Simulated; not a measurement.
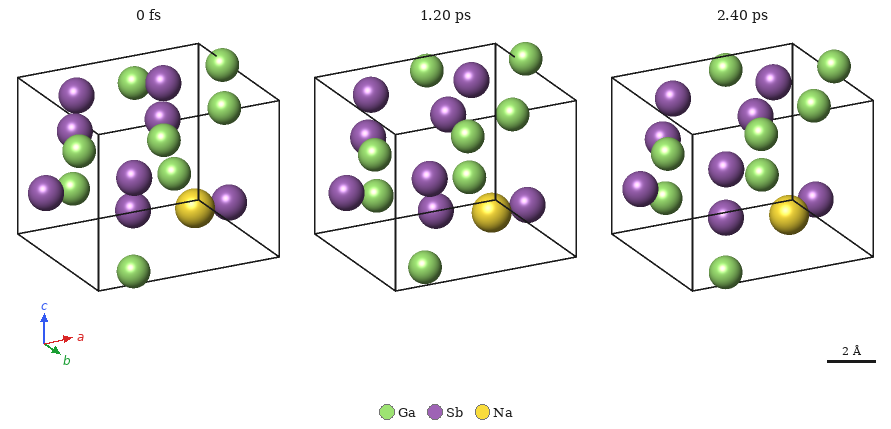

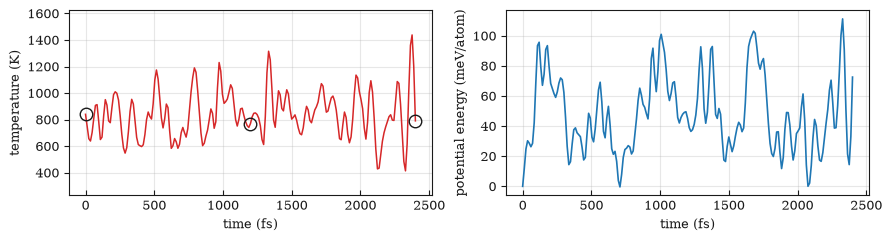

First-principles dynamics of GaSb with an interstitial Na (17 atoms in the cell), 2.40 ps long. It starts from the last geometry of an earlier run, with fresh velocities. Frames and the history of the run. A spheres-only model of the simulation cell, seen from a free direction.

Theory: DFT PBEsol, scalar-relativistic, plane waves, PAW. Run with plane-wave cutoff 420 eV; k-point mesh 2 × 2 × 3; Fermi-Dirac smearing 0.1 eV; low-accuracy preset; Nosé-Hoover thermostat (NVT); set temperature 840 K; time step 12 fs; thermostat time 50.0 fs.

The input:
```yaml
accuracy: low
crystal:
  lattice:
    - [-4.320519, -7.483358, 0.0]
    - [6.480779, -3.741679, 0.0]
    - [0.0, 0.0, 7.132965]
  atoms:
    - { symbol: Ga, position: [0.55524957, 0.69508962, 0.51716031] }
    - { symbol: Ga, position: [0.49711, 0.33435828, -0.02141337] }
    - { symbol: Sb, position: [0.50143845, 0.67141903, 0.86869418] }
    - { symbol: Sb, position: [0.4869761, 0.35237201, 0.38072165] }
    - { symbol: Ga, position: [0.26535876, 0.16668053, 0.53220017] }
    - { symbol: Ga, position: [0.2591638, 0.85398562, 0.01528324] }
    - { symbol: Sb, position: [0.25113121, 0.16708519, 0.89105838] }
    - { symbol: Sb, position: [0.27087944, 0.82218406, 0.39225501] }
    - { symbol: Ga, position: [0.01326028, 0.65622001, 0.52531313] }
    - { symbol: Ga, position: [-0.00766185, 0.31243336, -0.02198454] }
    - { symbol: Sb, position: [0.02313632, 0.655656, 0.89063901] }
    - { symbol: Sb, position: [0.01317253, 0.32100396, 0.37520831] }
    - { symbol: Ga, position: [0.72873778, 0.17885606, 0.50578176] }
    - { symbol: Ga, position: [0.76511938, 0.8456129, -0.05256744] }
    - { symbol: Sb, position: [0.72643837, 0.17665621, 0.86994143] }
    - { symbol: Sb, position: [0.78132604, 0.86677627, 0.34722961] }
    - { symbol: Na, position: [0.75215119, 0.5119802, 0.18716735] }
basis:
  ecutwfc: 420.0
kpoints:
  mp_grid: { grid: [2, 2, 3] }
hamiltonian:
  xc: pbesol
scf:
  occupations: { method: fermi_dirac, width: 0.1 }
  lower_state_search: "off"
  max_iter: 59
md:
  timestep: 12.0
  n_steps: 200
  ensemble: nvt_nose_hoover
  temperature: 840.0
  initial_velocities: maxwell_boltzmann
  seed: 702744
  nose_hoover: { tau: 50.0, chain_length: 5 }
```

Command:
```bash
dft run input.yaml --threads 4 --pin off --max-ram 10240MiB --backend cpu --events-out ev --progress --plain --runs-dir out
```

### Describe the run.

Over the second half the temperature averages 856 K (spread ±186 K). The potential energy in the second half lies on average 48.0 meV per atom above the first frame. In the second half of the run the atoms are, in the root-mean-square, this far from where they began (common drift taken out): Ga 0.45 Å, Na 0.41 Å, Sb 0.37 Å. Against the typical shortest distance between atoms in the first frame, about 2.6 Å these are large excursions, but over 2.40 ps one can't yet tell strong vibration from the start of diffusion. The conserved quantity stays between −0.45 and 4.4 meV per atom of its start. A straight-line fit has a slope that amounts to +0.69 meV per atom over 2.40 ps (0.7 % of the mean kinetic energy), its mean offset in the second half is 1.9 %, and the ripple about the line is 4.3 % of the kinetic energy's fluctuation. With a drift under 2 % and a ripple under 7 %, the integration is accurate. The time step of 12 fs is long for the fastest vibrations here (lightest element sodium).

Limits of the set-up: the k-point mesh may be coarse for a cell with partly filled bands; the program's low-accuracy preset was used; the periodic images lie only 7.1 Å apart, so the values are limited by the cell's size.

The PBEsol dynamics run behind this (17 atoms in its input) needed 26 min (wall time) on 4 threads of Intel Xeon Platinum 8488C (Sapphire Rapids), with a peak memory of 2 GiB. The host was shared, and the program was a development build.
